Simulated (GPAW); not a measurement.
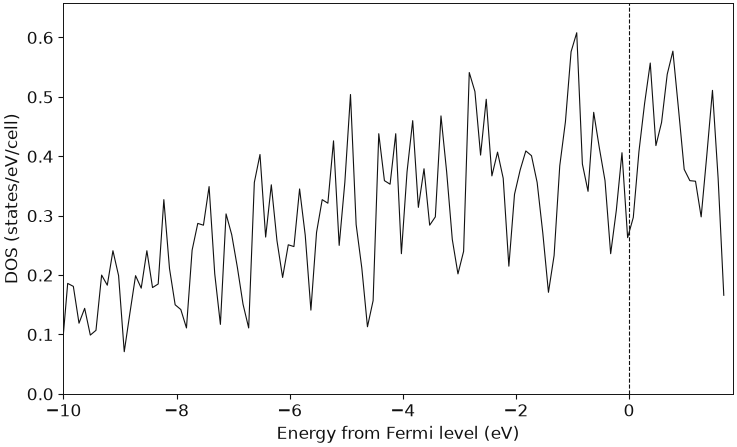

Density of states. Energies are counted from the Fermi level.

System: fcc Al, space group Fm-3m, 1 atom in the primitive cell.

```xyz
1
Lattice="0.0000 2.0248 2.0248 2.0248 0.0000 2.0248 2.0248 2.0248 0.0000" Properties=species:S:1:pos:R:3 pbc="T T T"
Al    0.0000    0.0000    0.0000
```

GPAW 26.7.0; vdW-DF-cx, GPAW PAW data sets (gpaw-data 1.2.1), no spin polarisation, no spin-orbit coupling, 11×11×11 k mesh in the self-consistent step, 600 eV cutoff, Fermi-Dirac smearing of 0.05 eV.

Question: What is the density of states at the Fermi level?

Answer: It is a metal. The density of states at the Fermi level is about 0.34 per eV and cell (mean within 0.25 eV).

The density of states was taken on a 16×16×16 mesh with a broadening of 0.1 eV. The PAW data sets were made with another functional.

Run time: the GPAW run behind this took 14 s of wall time on one thread of AMD EPYC 7B13 (Zen 3). The host was shared with other jobs, which can slow a run.
